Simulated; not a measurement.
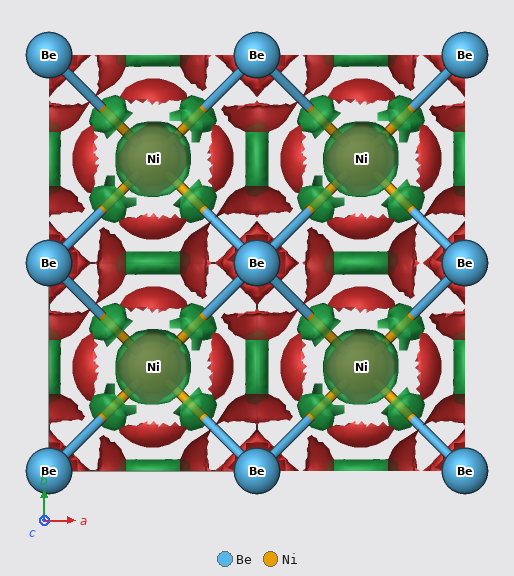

*BeNi. Density of the crystal less the sum of free-atom densities: green surfaces at +0.008 and red ones at −0.008 e/Å³, in the conventional cell, repeated, seen along the c axis (the regions close to the nuclei are left out). Cores are masked to 0.7 Å (Be) and 0.8 Å (Ni).*

Space group Pm-3m; the calculation finds a residual pressure of about 5 GPa at this fixed cell; computed without spin polarisation. The cell comes from a database of computed structures, not from a measurement.

Theory: DFT PBE, scalar-relativistic, plane waves, PAW.

In a PAW calculation such maps are meaningful between the atoms, not at the nuclei.

### Where does charge go when the atoms form this crystal?

Be–Ni (2.24 Å): Δρ is +0.007 e/Å³ at the midpoint.
- Ni–Ni (2.59 Å): Δρ is +0.013 e/Å³ at the midpoint.
- Over the whole cell, outside the masked cores, the largest gain, 0.015 e/Å³, lies 1.0 Å from a nickel nucleus and 1.3 Å from a beryllium one, and the largest loss lies at the edge of the masked core of Ni.
- The rearranged charge, half the integral of |Δρ|, is about 0.04 e an atom.
- Bader charges: Be +1.46 and Ni −1.46 e. Among metals such charges hang on how the charge between the atoms is shared out.

### Does the calculation give a gap?

It is a metal at this level of theory.

Cost of the run: 22 s on 1 thread of Arm Neoverse N1, with other jobs on the host, peak memory 0.32 GiB.
